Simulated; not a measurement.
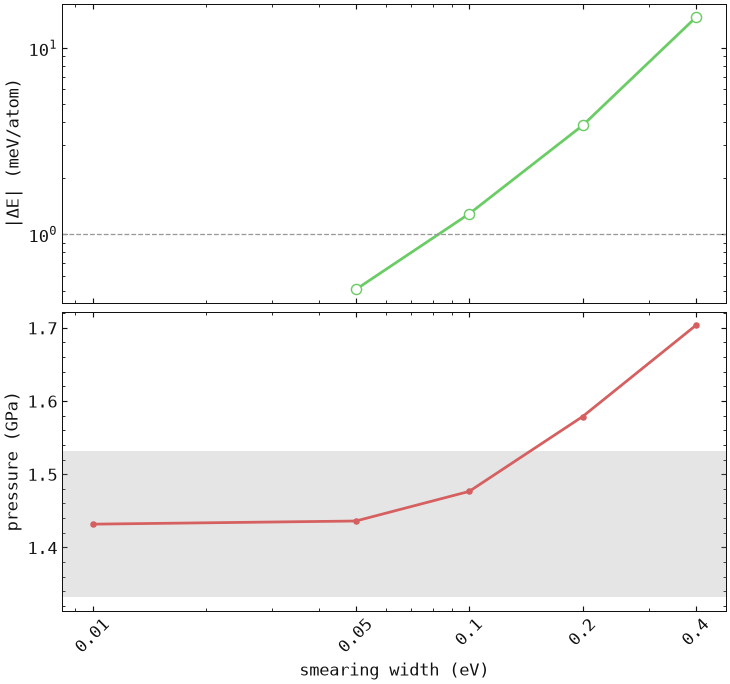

Scan of the smearing width.
The run: SnAu (P6_3/mmc, 4 atoms in the cell), by DFT PBEsol, scalar-relativistic, plane waves, PAW; cutoff 420 eV, 6×6×4 k-mesh, Gaussian smearing.
ΔE is the free energy less its value at the smallest setting, 0.01 eV.
Dashed lines or grey bands mark the tolerance: 1 meV/atom and 0.1 GPa.
On logarithmic panels, open markers lie below the reference value and filled ones above.

Question: From which setting is the free energy converged to 1 meV/atom?

Answer: The free energy is within 1 meV/atom of the smallest setting's value from 0.05 eV down. It is off by 15 meV/atom at 0.4 eV, 3.8 meV/atom at 0.2 eV and 1.3 meV/atom at 0.1 eV (always below it). The free energy falls with the width because it holds the −TS term of the fractional occupations.

Question: How does the pressure behave (tolerance 0.1 GPa)?

Answer: The pressure is within 0.1 GPa of the smallest setting's value from 0.1 eV down. It is 1.70 GPa at 0.4 eV, 1.58 GPa at 0.2 eV and 1.43 GPa at 0.01 eV.

Timing: 5 timed runs behind this (PBEsol single point; inputs of 4 atoms) needed 6.7 to 7.6 s of wall time each (median 7 s), on one thread of Intel Xeon at 2.5 GHz (Skylake/Cascade Lake). The hosts were shared, and the program was a development build.
